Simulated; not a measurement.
**Run report: Al₃Cu, band-structure calculation**

System: Al₃Cu (P4/mmm, 4 atoms in the cell).
Method: DFT PBEsol, scalar-relativistic, plane waves, PAW, no spin polarisation.

The structure derives from a Materials Project entry. Figures and captions count atoms from 1; the log counts them from 0 in places.

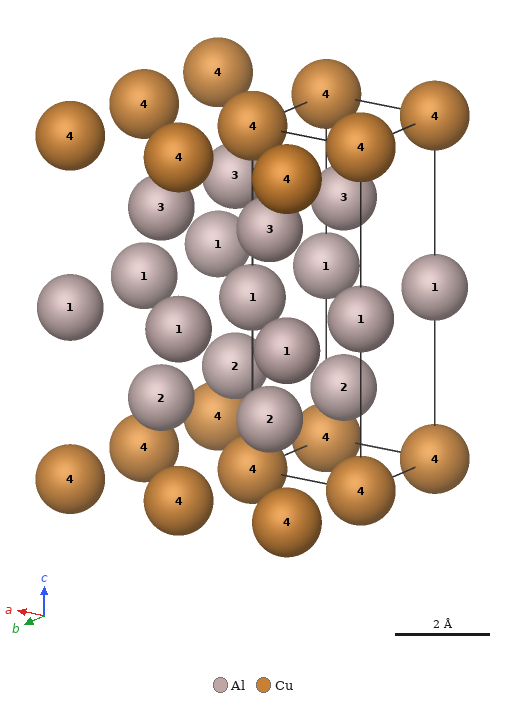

Fig. 1: The structure as given in the input (spheres-only view of the cell of the calculation, repeated 2 × 2 × 1, seen at an oblique angle; atoms are numbered from 1 in the order of the input).

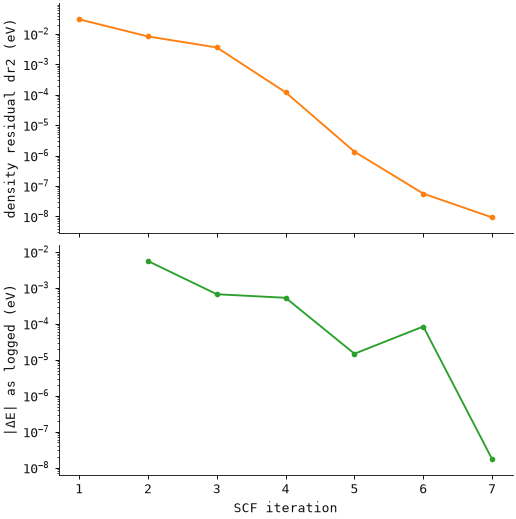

Fig. 2: Convergence of the self-consistent field: density residual dr2 and size of the energy change against the SCF iteration. The residual falls at every step.

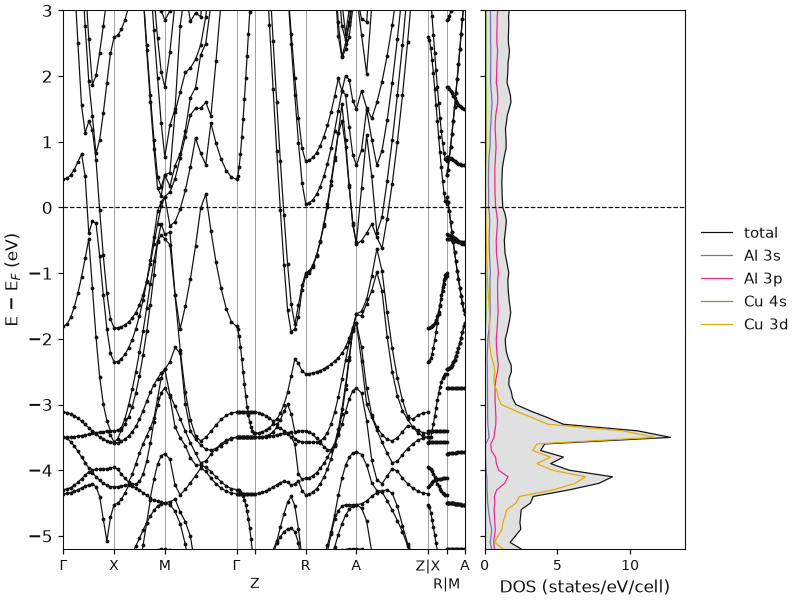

Fig. 3: Band structure along Γ–X–M–Γ–Z–R–A–Z|X–R|M–A and density of states (projected on Löwdin-orthogonalised atomic shells), with energies from the Fermi level. Bands cross the Fermi level: a metal at this level of theory.

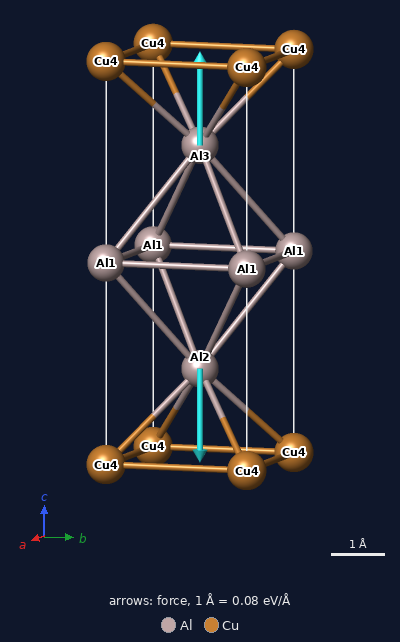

Fig. 4: Forces on the atoms as teal arrows (ball-and-stick view of the cell of the calculation, seen slightly off an axis; atoms are numbered from 1 in the order of the input). The largest act on Al2, Al3 (0.14 eV/Å). The geometry is not a stationary point of this energy.

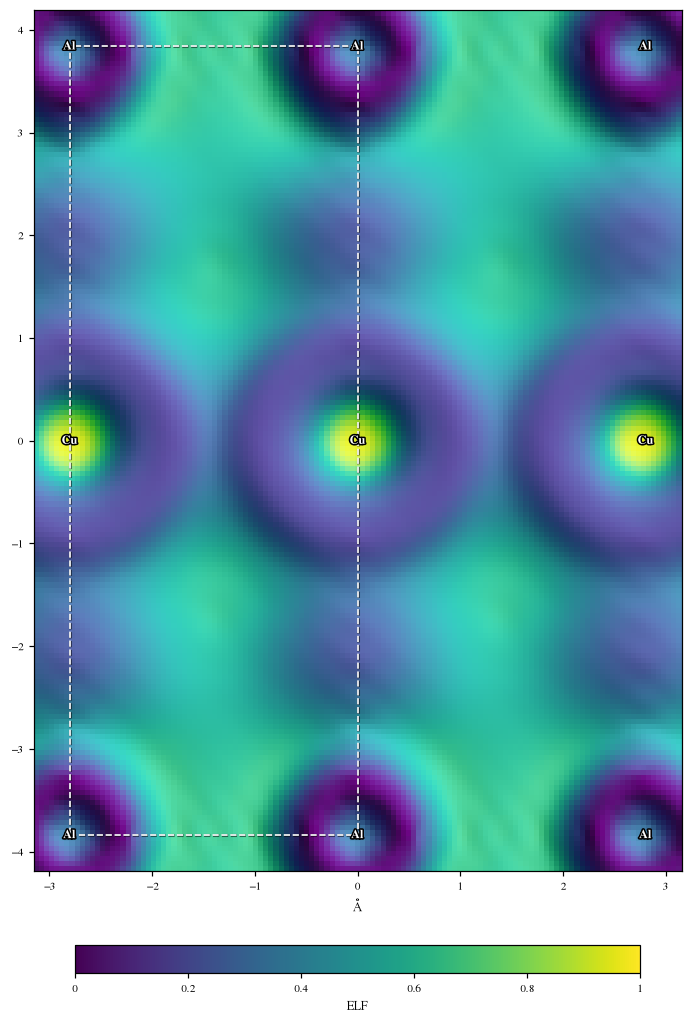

Fig. 5: ELF on the (010) plane of the conventional cell. Al–Al (2.80 Å): the ELF is about 0.65 at the midpoint (no localised pair between them). Cu–Cu (2.80 Å): the ELF is about 0.25 at the midpoint; no shared electron pair. The strong features right at Cu lie inside the PAW spheres (semicore, d or f shells) and say nothing about bonding. The plotted fields are those of the smooth pseudo-waves, so they aren't physical inside the PAW spheres.

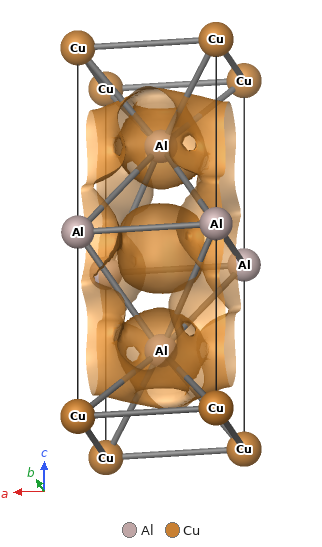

Fig. 6: Isosurface of the electron localisation function at 0.5 (orange), seen at an oblique angle. Core shells and regions of very low density are left out. Sticks mark near contacts. The outline is the cell set on symmetry axes. Profiles from the grid: Al–Cu (2.62 Å): the ELF is about 0.45 at the midpoint (no shared electron pair). Al–Al (2.80 Å): the ELF is about 0.65 at the midpoint (no localised pair between them).

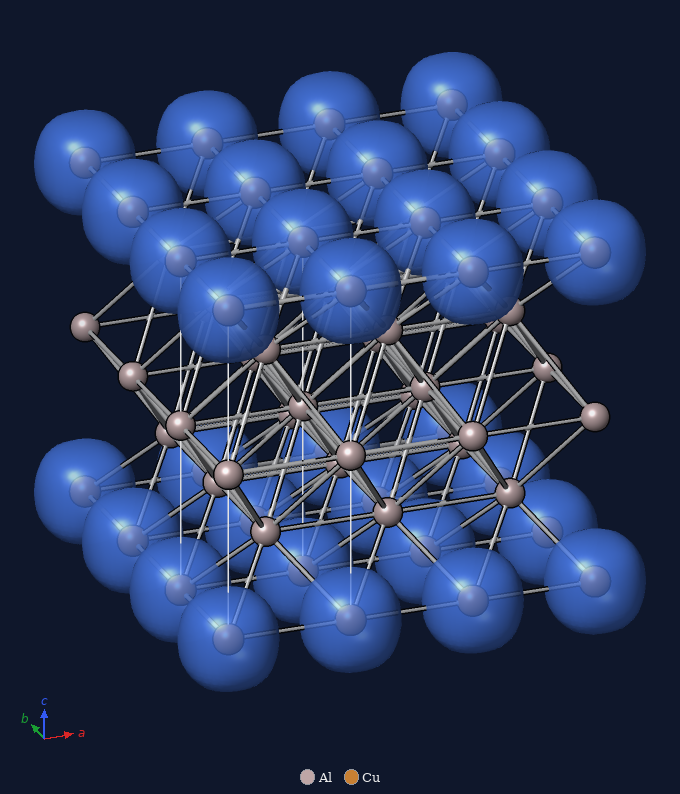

Fig. 7: Isosurface of the valence pseudo-density at 0.3 e/Å³ (blue), seen at an oblique angle. Sticks mark near contacts. The outline is the cell set on symmetry axes. At this value the density breaks into separate islands; it holds about 65 % of the electrons treated as valence (semicore included). It is pinched off along the Al–Cu (2.62 Å), Al–Al (2.80 Å), Cu–Cu (2.80 Å) and Al–Al (2.91 Å) contacts. On the grid the lowest density along these lines, outside the cores, is 0.23 e/Å³ (Al–Cu, 2.62 Å), 0.21 e/Å³ (Al–Al, 2.80 Å), 0.22 e/Å³ (Cu–Cu, 2.80 Å) and 0.19 e/Å³ (Al–Al, 2.91 Å).

The input that produced these results follows, with the program's output.

## Input
```yaml
crystal:
  lattice:
    - [2.8029787992, 0.0, 0.0]
    - [0.0, 2.8029787992, 0.0]
    - [0.0, 0.0, 7.6757986744]
  atoms:
    - { symbol: Al, position: [0.0, 0.0, 0.5] }
    - { symbol: Al, position: [0.5, 0.5, 0.2227835996] }
    - { symbol: Al, position: [0.5, 0.5, 0.7772164004] }
    - { symbol: Cu, position: [0.0, 0.0, 0.0] }
basis:
  ecutwfc: 420
kpoints:
  mp_grid: { grid: [16, 16, 6] }
  band_path:
    path:
      - [[0.0, 0.0, 0.0], [0.0, 0.5, 0.0], [0.5, 0.5, 0.0], [0.0, 0.0, 0.0], [0.0, 0.0, 0.5], [0.0, 0.5, 0.5], [0.5, 0.5, 0.5], [0.0, 0.0, 0.5]]
      - [[0.0, 0.5, 0.0], [0.0, 0.5, 0.5]]
      - [[0.5, 0.5, 0.0], [0.5, 0.5, 0.5]]
    npoints: 14
hamiltonian:
  xc: pbesol
scf:
  occupations: { method: gaussian, width: 0.1 }
  n_extra_bands: 10
output:
  forces: true
  stress: true
  eigenvalues: true
  populations: true
  dos: { projected: true, de: 0.02, nscf_kmesh: { grid: [24, 24, 9] } }
  bader: true
  write_density: true
  write_potential: true
  elf: true
  volumetric_format: npy
```

Launch command:
```bash
dft run input.yaml --threads 1 --pin off --max-ram 2560MiB --backend cpu --events-out ev --progress --plain --runs-dir out
```

## Log
```
scf.n_extra_bands = 10 over 14 filled bands (N_el = 28.0): the run solves 24 bands
Engine: dft, x86_64-unknown-linux-gnu
Pseudopotentials: kind: paw
Pseudopotential: Al, paw, valence charge 3, recommended cutoff 420 eV (normal), Al.paw
Pseudopotential: Cu, paw, valence charge 19, recommended cutoff 420 eV (normal), Cu.paw
Functional definition: PBEsol
  exchange = pbesol_x
  correlation = pbesol_c
Crystal: 4 atoms, lattice volume = 60.306 Å³
Basis set: ecut = 420 eV, 1205 PW (Γ), exchange–correlation on 40×40×108 points (8 copies of the dense FFT grid, shifted against one another)
Bands: 24, of which v1, the nominal top of the filled ones, is band 14 counted from 1 (13 counted from 0)
Symmetry: 16 space group operations
Space group: P4/mmm (ITA 123), of the structure as read, at distance tolerance 3.9e-5 Å
k-points: 180 of 1536
Non-local potential: Al, projectors of the file, l = 0: 2, l = 1: 2, l = 2: 1
Non-local potential: Cu, projectors of the file, l = 0: 3, l = 1: 2, l = 2: 3, l = 3: 1
PAW form: soft (Blöchl's): semilocal exchange-correlation on the pseudo side does not see the compensation charge
PAW frozen core: Al, regenerated for the run's functional, and the local potential with it (the file was generated under x = pbe(κ = 0.804, μ = 0.2195149727645171), c = pbe(β = 0.06672455060314922))
PAW frozen core: Cu, regenerated for the run's functional, and the local potential with it (the file was generated under x = pbe(κ = 0.804, μ = 0.2195149727645171), c = pbe(β = 0.06672455060314922))
PAW one-centre angular grid: Al, 110 points (default); XC on 64 Gauss nodes
PAW one-centre angular grid: Cu, 590 points (default); XC on 64 Gauss nodes
Initial density: superposition of atomic densities (neutral atoms: chi_scale 0, normalization atom), corrected by the library's trained network
Initial wavefunctions: pseudopotential atomic-orbital guess
Functional: x = pbesol(κ = 0.804, μ = 0.12345679012345678), c = pbesol(β = 0.046)
SCF iter   1: F=—  HF=-8162.786278 eV  |F-HF|=—  |Δ(HF+E_count)|=         —  Δρ=7.98e-3  dr2=3.01e-2  ethr=1.77e-3  ⟨swp⟩=5.9  Hψ=22404  notcnv=0  defer=165
preconditioner: auto → Kerker (q_TF=auto, 2.401 Å⁻¹)  [metal: Δε(μ)=0.002 eV  Ē_g=10.097 eV  σ=0.100 eV  W_gap=0.01  n_scr=16 (ndim 8)  ℏωp=21.4 eV  f_vac=0.000  D(μ)=1.67/eV (n_scr^D=8)]
SCF iter   2: F=—  HF=-8162.780719 eV  |F-HF|=—  |Δ(HF+E_count)|=   5.56e-3  Δρ=1.32e-3  dr2=8.25e-3  ethr=1.08e-4  ⟨swp⟩=2.0  Hψ=7409  notcnv=0  defer=228
SCF iter   3: F=—  HF=-8162.780056 eV  |F-HF|=—  |Δ(HF+E_count)|=   6.63e-4  Δρ=1.04e-3  dr2=3.58e-3  ethr=2.95e-5  ⟨swp⟩=1.0  Hψ=3660  notcnv=0  defer=228
SCF iter   4: F=—  HF=-8162.779527 eV  |F-HF|=—  |Δ(HF+E_count)|=   5.28e-4  Δρ=3.19e-4  dr2=1.20e-4  ethr=1.28e-5  ⟨swp⟩=1.4  Hψ=3775  notcnv=0  defer=228
SCF iter   5: F=—  HF=-8162.779513 eV  |F-HF|=—  |Δ(HF+E_count)|=   1.47e-5  Δρ=7.12e-5  dr2=1.34e-6  ethr=4.30e-7  ⟨swp⟩=1.5  Hψ=3788  notcnv=0  defer=228
SCF iter   6: F=—  HF=-8162.779597 eV  |F-HF|=—  |Δ(HF+E_count)|=   8.39e-5  Δρ=1.06e-5  dr2=5.63e-8  ethr=3.57e-10  ⟨swp⟩=10.5  Hψ=29814  notcnv=0
SCF iter   7: F=-8162.779597 eV  HF=-8162.779597 eV  |F-HF|=1.30e-8  |Δ(HF+E_count)|=   1.72e-8  Δρ=4.04e-6  dr2=9.25e-9  ethr=2.01e-10  ⟨swp⟩=6.9  Hψ=17809  notcnv=0
SCF 1 converged in 7 iterations: F = -8162.779597 eV  dr2 = 9.25e-9
  greatest PAW one-centre occupation: 1.000 electrons in one spin orbital (limit 2), on the Cu atom at site 3 (counted from 0), in its partial waves of l = 0
NSCF: frozen V_eff on 129 k-points
NSCF: frozen V_eff on 455 k-points
SCF converged after 7 iterations
Free energy (F): -8162.779597 eV
Harris-Foulkes:  -8162.779597 eV  (|F-HF|=1.30e-8)
Internal energy: -8162.771048 eV  (E = F + TS)
E sigma→0 (E₀):  -8162.775322 eV
Entropy (-TS):   -0.008548 eV (-2.137 meV/atom)
Fermi energy:    9.863818 eV
--- Per-component energies (eV) ---
  E_band       = -458.024658
  E_kinetic    = 369.126446
  E_local      = -7569.951044  (includes V_loc(G=0)·N_el)
  E_nonlocal   = 419.749934
  E_hartree    = 3491.685850
  E_xc         = -207.901607
  E_vxc        = -203.764772  (∫ρ·V_xc dr)
  E_paw        = -2988.400459  (= ΣΔE_a)
  E_vpaw       = -456.564353  (= ΣTr[D̂ρ^β])
  E_aug_tail   = 0.000253  (compensation charges beyond the density's cutoff)
  E_ewald      = -1677.344040
  E_core_change = 0.263619  (= ΣΔE_core)
  E_smearing   = -0.008548  (= −TS)
  E_closure    = 0.000000  (closes the sum)
  Σ components = -8162.779597   (vs F -8162.779597, Δ=0.00e0)
--- Forces (eV/Å), atoms counted from 1 ---
  atom   1  Al     0.00000000     0.00000000     0.00000000
  atom   2  Al     0.00000000     0.00000000    -0.14335593
  atom   3  Al     0.00000000     0.00000000     0.14335593
  atom   4  Cu    -0.00000000     0.00000000     0.00000000
  max |Σ_I F_I| component: 5.55e-17 eV/Å
--- Stress (GPa, compression-positive) ---
       -2.718632       0.000000       0.000000
        0.000000      -2.718632       0.000000
        0.000000       0.000000      -2.775259
  P = ⅓ Tr σ = -2.7375 GPa (-27.375 kbar)
--- Band table (eV; the first three rows and the last of 180) ---
  k-point 0: bands = ["-103.3477", "-60.9075", "-60.8295", "-60.8295", "-1.1694", "1.1801", "1.4931", "5.5065", "5.5693", "6.3636", "6.3636", "6.7477", "8.0534", "10.2921", "16.1717", "16.3621", "16.3621", "17.6986", "18.6602", "18.6602", "18.8476", "18.8476", "19.8260", "19.9908"]
  k-point 1: bands = ["-103.3477", "-60.9075", "-60.8295", "-60.8295", "-1.0990", "0.5696", "2.2226", "5.4828", "5.5065", "6.3635", "6.3635", "6.7477", "7.4291", "11.1166", "16.1702", "16.4293", "16.4293", "17.6756", "18.0340", "18.0340", "18.4873", "19.5925", "19.5925", "19.9006"]
  k-point 2: bands = ["-103.3477", "-60.9075", "-60.8295", "-60.8295", "-0.8888", "-0.0456", "3.1828", "5.0769", "5.5066", "6.3635", "6.3635", "6.6618", "6.7477", "12.6137", "16.1670", "16.5921", "16.6286", "16.6286", "17.4475", "17.4475", "17.6325", "20.0534", "20.2267", "20.5342"]
  k-point 179: bands = ["-103.3454", "-60.9044", "-60.8465", "-60.8465", "4.6666", "5.3378", "5.3378", "6.1444", "7.1148", "8.1046", "8.1046", "8.2426", "8.2426", "9.3042", "9.3320", "10.5046", "11.3645", "13.1279", "13.1279", "13.3828", "13.3828", "14.4685", "14.5762", "14.6147"]
--- Löwdin populations: 4 sites ---
  site symbol       q [e]
     0     Al      2.9465
     1     Al      3.2397
     2     Al      3.2397
     3     Cu     18.3490
  spilling = 0.008039 (of n_electrons = 28.000000)
--- Bader charges: 4 sites ---
  site symbol  charge [e]  shift [e]
     0     Al      0.0247     0.0000
     1     Al      0.5444     0.0001
     2     Al      0.5444     0.0001
     3     Cu     -1.1135     0.0002
  estimated error of the sums over rays = 3.2e-4 e
```

## Key numbers

| quantity | value |
| --- | --- |
| outcome | converged |
| space group (tolerance 0.01 Å) | P4/mmm (123) |
| electrons treated | 28 |
| free energy | −8162.7796 eV |
| Fermi energy | 9.864 eV |
| gap on the k-point mesh | none (metallic) |
| pressure | −2.74 GPa |
| largest force (length of the vector) | 0.143 eV/Å |
| hardware | 1 thread of Intel Xeon @ 2.50GHz (Skylake/Cascade Lake), 192 GiB of memory available, shared host |
| wall time | 92 s |
| peak memory | 0.68 GiB |
